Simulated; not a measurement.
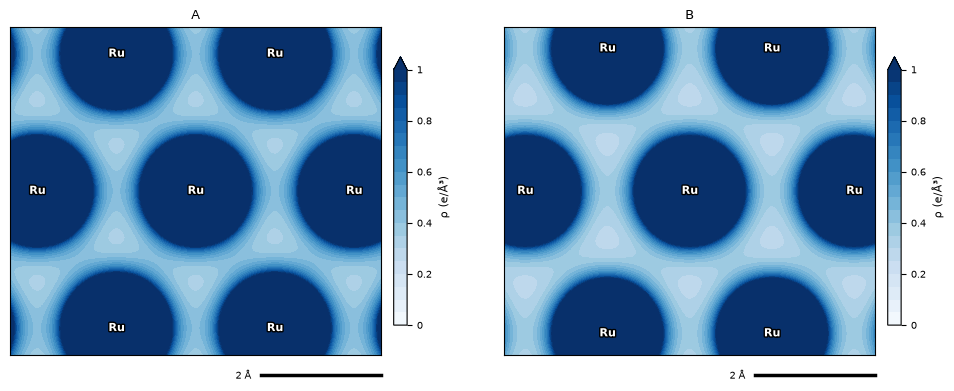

Ru. The valence pseudo-density of two cells that differ in size, on the (111) plane of each (indices in the axes of the calculation cell), at one length scale and on one colour scale: B has 15.4 Å³ an atom and A 13.8.

These are results of DFT PBE, scalar-relativistic, plane waves, PAW, not measurements.

The larger cell:

```
CELL_PARAMETERS angstrom
0.10002 2.02653 2.02653
2.02653 0.10002 2.02653
2.02653 2.02653 0.10002
ATOMIC_POSITIONS crystal
Ru 0.00000 0.00000 0.00000
```

The smaller cell: a = 2.767 Å, b = 2.767 Å, c = 2.767 Å, α = 56.60°, β = 56.60°, γ = 56.60°.

What does the compression do to the bonding and the properties?

From the larger cell to the smaller, the shortest Ru–Ru contact goes from 2.72 to 2.62 Å, and the density at its midpoint from 0.37 to 0.44 e/Å³; the pressure goes from −24 to 3.3 GPa.

Run times: of two timed runs behind this (PBE single point), the shorter took 5.9 s of wall time and the longer 6.1 s, on one thread of Intel Xeon 6975P-C (Granite Rapids). The hosts were shared, so the times are rough. The program was a development build.
